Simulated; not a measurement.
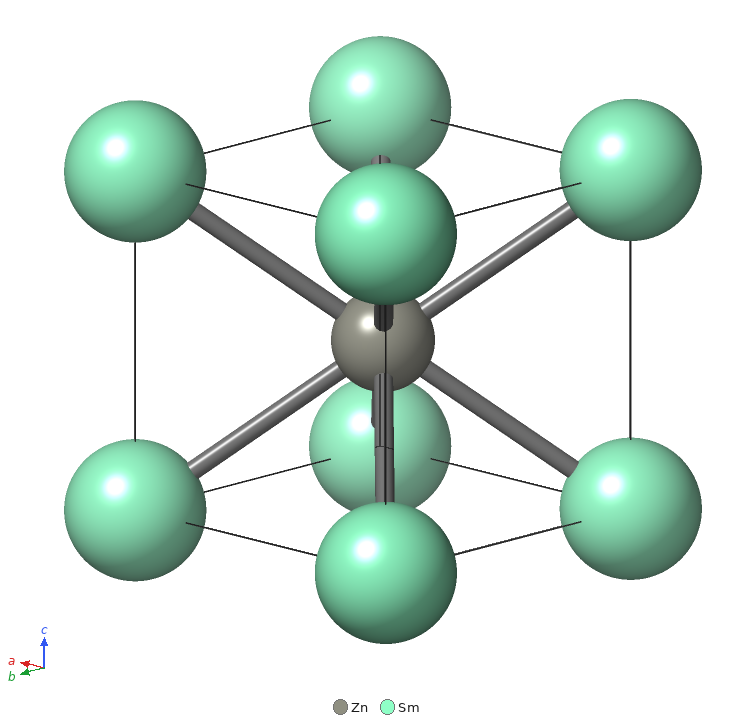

Drawn in the ball-and-stick manner and seen from a general direction. The edges of the conventional unit cell are marked.

The bonds drawn are Sm–Zn up to 3.51 Å (cut-off distances).

Question: Work out the formula from the picture.

Answer: SmZn. The cell holds 1 Sm, 1 Zn, counting shared atoms by their share.

Question: What lattice type does the structure have?

Answer: Primitive cubic.

Question: Determine the space group.

Answer: Pm-3m (No. 221), with Zn on 1b and Sm on 1a.

Question: Which textbook structure type do you recognise?

Answer: Caesium chloride (CsCl, B2) type.

Question: What kind of network do the bonds form?

Answer: The bonds build a three-dimensional framework.

Source of the structure: a structure as deposited in the Crystallography Open Database. It went into a calculation with the program.

Cost: the run behind this (2 atoms in its input) took 4.6 s of wall time on 2 threads (processor not recorded). The program was a development build.
